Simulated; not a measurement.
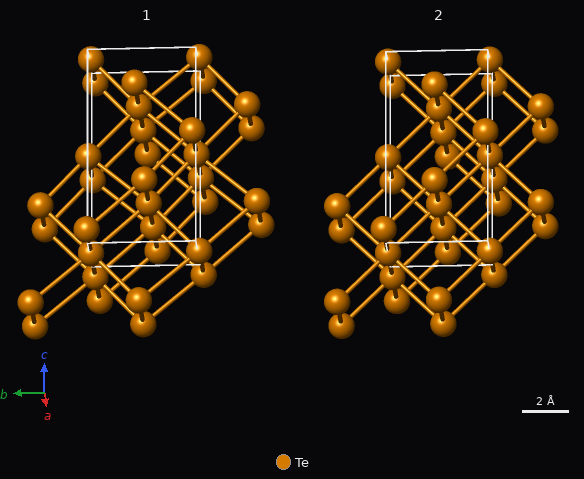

Two geometries of solid Te (built on the database_26 type), drawn at one scale. One is the start of a relaxation, the other its converged end. Style: ball-and-stick. Shown: the cell of the calculation, repeated 2 × 1 × 1 with one cell outlined, from a free direction.

All numbers below come from an electronic-structure code, DFT PBEsol, scalar-relativistic, plane waves, PAW. Settings: plane-wave cutoff 420 eV; k-point mesh 14 × 10 × 6; occupations gaussian; smearing width 0.1 eV; no spin polarisation; cell and atoms relaxed; force threshold 0.01 eV/Å; at most 80 steps.

> Which of the two is the end point?

Structure 2 is the relaxed one. Case: structure listed in a database for this formula (Pmc2_1, No. 26). The energy falls by 29.4 meV per atom in 6 accepted moves (7 points after the start). The largest force component goes from 0.023 to 0.00039 eV/Å. The pressure goes from −2.48 to −0.02 GPa. At 1 point the geometry stayed and the basis and grid were re-selected for the new cell (energy shift of 0.4 meV per atom at most each time). The largest moves relative to the cell, 0.20 Å, are those of Te atoms. Cell: a 3.131 → 3.157 Å (+0.8 %), b 4.743 → 4.463 Å (−5.9 %), c 8.986 → 8.870 Å (−1.3 %). Volume −6.3 %. Near-neighbour distances that change, for instance: Te–Te 3.461 → 3.147 Å, Te–Te 3.391 → 3.147 Å, Te–Te 3.063 → 3.146 Å, Te–Te 3.131 → 3.157 Å. Among the angles between lasting bonds that change: Te–Te–Te 175.0° → 180.0°, Te–Te–Te 92.4° → 89.7°, Te–Te–Te 92.6° → 90.4°. The space group (tolerance 0.01 Å) goes from Pmc2_1 (No. 26) to Cmmm (No. 65). The run took roughly 14 core-minutes on a shared host.
